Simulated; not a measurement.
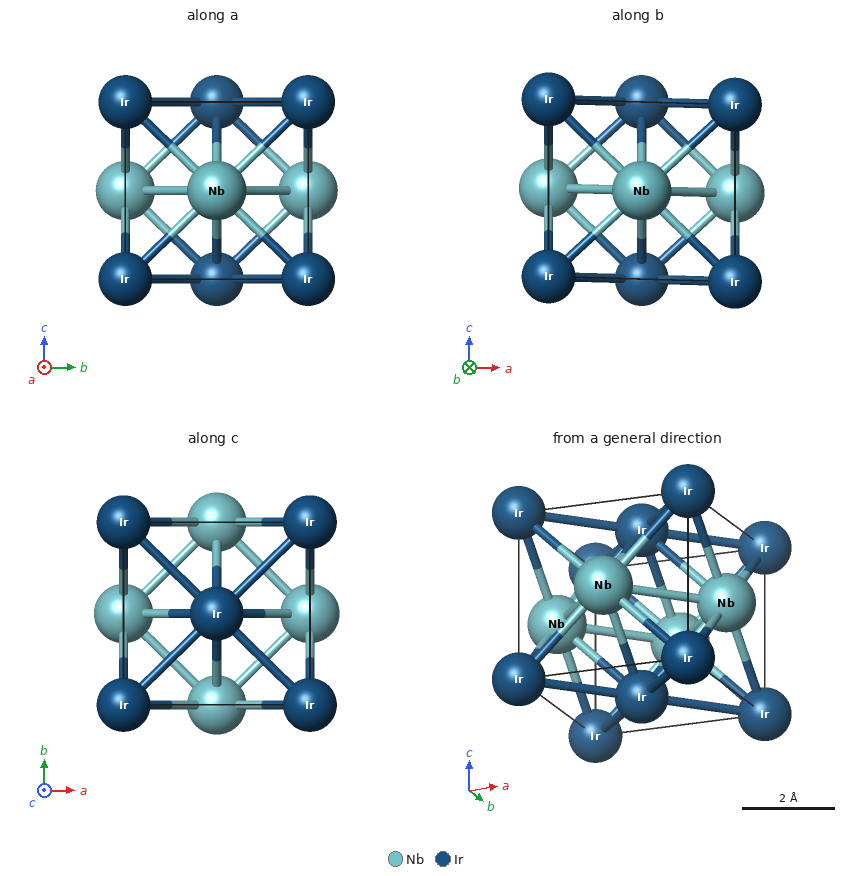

Structure drawing (ball-and-stick), viewed along the a axis, along the b axis, along the c axis and from a general direction. Lines trace the edges of the conventional unit cell.

The cell measures a = 4.07 Å, b = 3.99 Å, c = 3.86 Å, α = 90.00°, β = 91.61°, γ = 90.00°.

Connected in the drawing: Ir–Ir up to 3.17 Å, Ir–Nb up to 3.10 Å, Nb–Nb up to 3.17 Å (cut-off distances).

**Work out the formula from the picture.**

NbIr. The cell holds 2 Nb, 2 Ir, counting shared atoms by their share.

**State the lattice type.**

Base-centred monoclinic.

**Which of the 230 space groups is it?**

C2/m (No. 12), with Nb on 2d and Ir on 2a.

It derives from a structure as deposited in the Crystallography Open Database. The cell was then strained or its atoms displaced on purpose. The program was used for an electronic-structure calculation on it.

At this level of theory the cell isn't at rest (stretched, at -6 GPa), so its distances can differ from those at equilibrium, the more so the softer the solid.

The run behind this (2 atoms in its input) took 13 s (wall time) on one thread of Intel Xeon 6975P-C (Granite Rapids), with a peak memory of 0.62 GiB. Command: `dft run input.yaml --threads 1 --pin off --max-ram 3072MiB --backend cpu --events-out ev --progress --plain --runs-dir out`. The host was shared, and the program was a development build.
